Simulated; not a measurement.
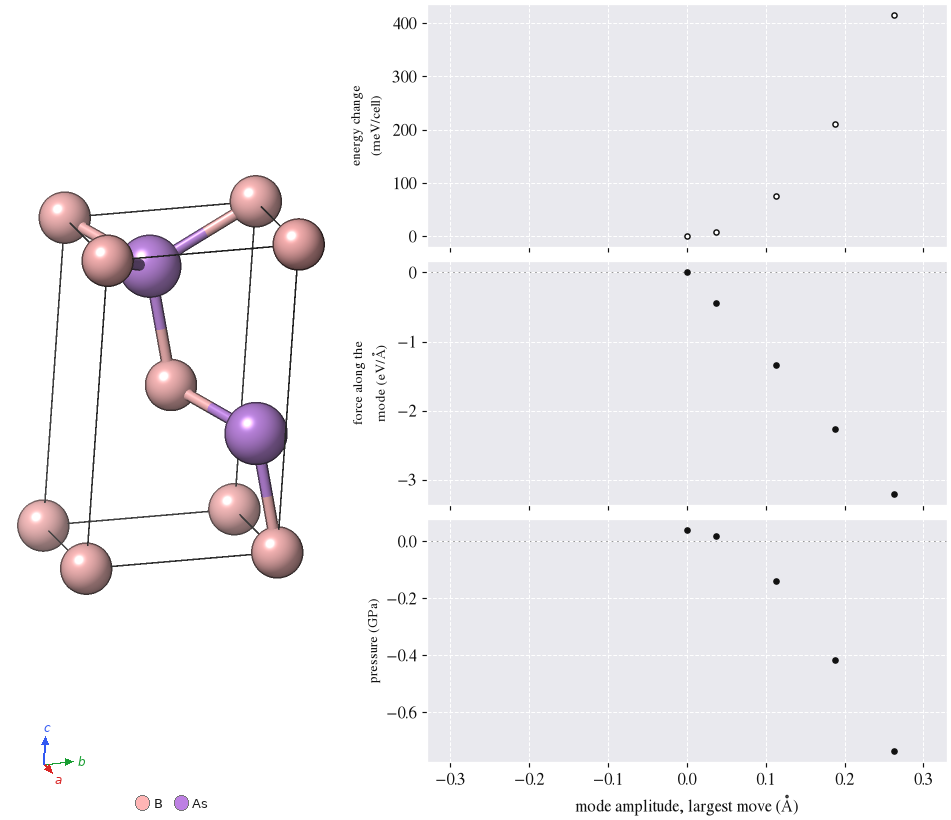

Plotted: energy change, force along the mode and pressure against mode amplitude for BAs, space group F-43m (No. 216). The cell is drawn beside the plot.

Starting cell:
```yaml
crystal:
  lattice:
    - [0.00000, -2.40441, -2.40441]
    - [-2.40441, 0.00000, -2.40441]
    - [2.40441, 2.40441, -4.80882]
  atoms:
    - { symbol: B, position: [0.00000, 0.00000, 0.00000] }
    - { symbol: B, position: [0.50000, 0.50000, 0.50000] }
    - { symbol: As, position: [0.37500, 0.37500, 0.87500] }
    - { symbol: As, position: [0.87500, 0.87500, 0.37500] }
```

Displacement pattern for amplitude 1 (x, y, z for each atom, in the order of the cell):
```
atom      x      y      z
  B1   0.72  -0.36   0.36
  B2  -0.72   0.36  -0.36
 As3   0.82  -0.41   0.41
 As4  -0.82   0.41  -0.41
```

Computed with an electronic-structure code: a normal mode of the cell frozen into a crystal at growing amplitude, by plane-wave density functional theory with PAW datasets, free energies less that of the undisturbed cell, pressure positive in compression; scalar-relativistic. Level: PBE, no spin polarisation.

- wave cutoff: 420 eV
- k mesh: 12×12×10
- occupations: Gaussian
- smearing width: 0.05 eV
- k shift: (0, 0, 0) (mesh steps)
- start: relaxed

The points at mode amplitude −0.225, −0.075, 0.15 and 0.3 follow from computed ones by symmetry.

The points at mode amplitude −0.3000 Å, −0.2250 Å, −0.1500 Å, −0.0750 Å, 0.0750 Å, 0.1500 Å, 0.2250 Å and 0.3000 Å are left out of the plot. What values does the calculation give there?

```
mode amplitude, largest move (Å)  energy change (meV/cell)  force along the mode (eV/Å)  pressure (GPa)
                         -0.3000                     544.2                         3.67          -0.884
                         -0.2250                     303.7                         2.74          -0.578
                         -0.1500                     133.8                         1.80          -0.269
                         -0.0750                      33.2                         0.89          -0.043
                          0.0750                      33.2                        -0.89          -0.043
                          0.1500                     133.8                        -1.80          -0.269
                          0.2250                     303.7                        -2.74          -0.578
                          0.3000                     544.2                        -3.67          -0.884
```

Timing: 9 of the runs behind this (PBE single point; inputs of 4 atoms) needed 11 to 22 s of wall time each (median 16 s), on 2 threads of Intel Xeon 6975P-C (Granite Rapids). Launch command: `dft run input.yaml --threads 2 --pin off --max-ram 5120MiB --backend cpu --events-out ev --progress --plain --runs-dir out`. The hosts were shared, so the times are rough. The program was a development build.
